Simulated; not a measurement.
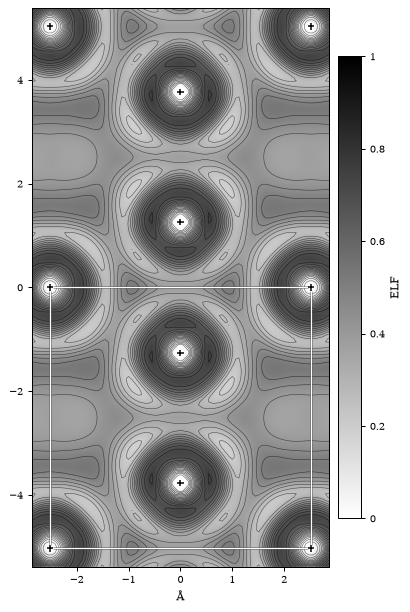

The ELF on a plane through atoms (crosses mark nuclei in the plane).

Theory: DFT PBEsol, scalar-relativistic, plane waves, PAW.

Candidates:
A. HfB2, a = 3.13 Å, b = 3.13 Å, c = 3.45 Å, α = 90.00°, β = 90.00°, γ = 120.00°. Space group P6/mmm.
B. AlCu3, a = 8.91 Å, b = 5.14 Å, c = 4.18 Å, α = 90.00°, β = 92.58°, γ = 90.00°. Space group C2/m; a structure from a database of computed crystals, not necessarily the ambient phase; changed on purpose from its base cell (strain +0.0450 x Voigt [0, 0, 0, 1, 0, 0], atoms carried along); computed without spin polarisation.
C. W, a = 5.03 Å, b = 5.03 Å, c = 5.03 Å, α = 90.00°, β = 90.00°, γ = 90.00°. Space group Pm-3n.

### Which candidate gave the map?

Candidate C: W on the (100) plane of the conventional cell, which holds W. W–W (2.52 Å): the ELF is about 0.40 at the midpoint. W–W (2.81 Å): the ELF is about 0.35 at the midpoint.

Wall-clock times: PBEsol cell relaxation (2 runs, 3 to 8 atoms), 21 to 32 s each on 1 to 2 threads; PBEsol single point (8 atoms), 3.4 min on 2 threads. They ran on various AMD EPYC, Arm Neoverse and Intel Xeon processors. This isn't a like-for-like benchmark. The hosts were shared, and the program was a development build.
